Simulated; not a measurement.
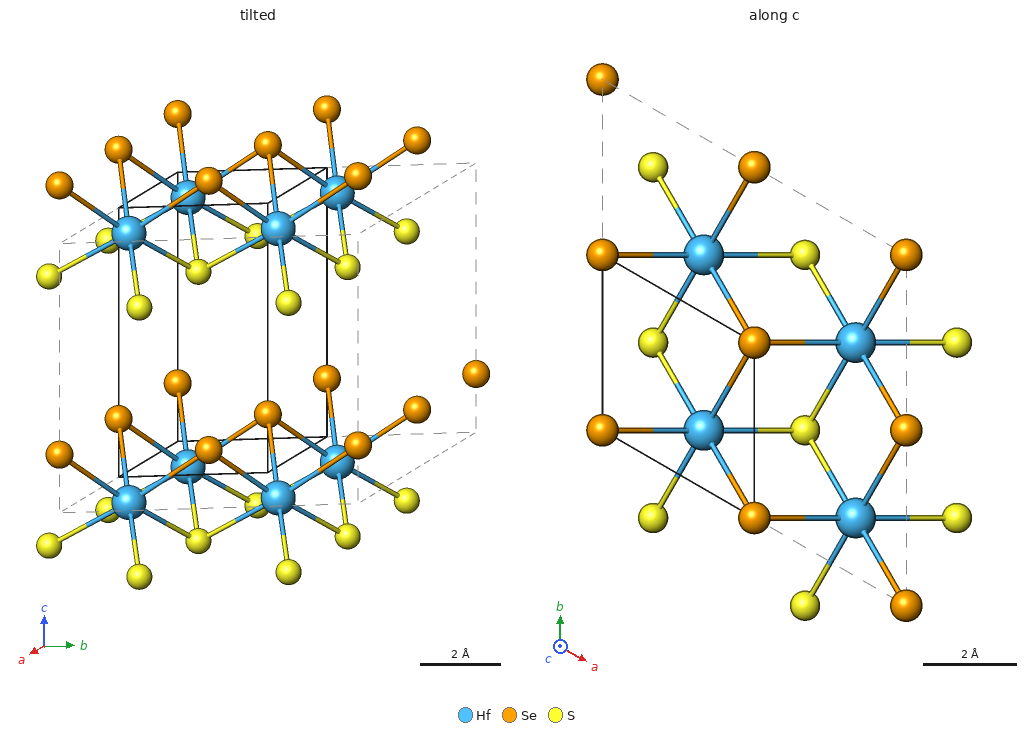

A ball-and-stick rendering, viewed slightly off an axis and along the c axis. A block of 2×2×1 cells is shown, with one conventional unit cell in solid outline. Some neighbours outside the box are added.

HfSeS, space group P3m1 (No. 156), a = 3.79 Å, b = 3.79 Å, c = 7.02 Å, α = 90.00°, β = 90.00°, γ = 120.00°.

Setup: DFT PBE, scalar-relativistic, plane waves, PAW; 420 eV cutoff, k-grid 9×9×4, Gaussian smearing of 0.02 eV, no spin polarisation.

Is it conducting or gapped at this level?

Answer. A semiconductor at this level, with a gap of 1.04 eV on the k-mesh (the true edges may lie between mesh points, so the gap can be somewhat smaller).

The starting point was a structure listed in the Materials Project. The cell was then strained or its atoms displaced on purpose. The atoms were relaxed in a fixed cell with DFT PBE, scalar-relativistic, plane waves, PAW.

The PBE relaxation behind this (3 atoms in its input) took 52 s of wall time on one thread (processor not recorded). Launch command: `dft run input.yaml --threads 1 --pin off --max-ram 1331MiB --backend cpu --events-out ev --progress --plain --runs-dir out`. The program was a development build.
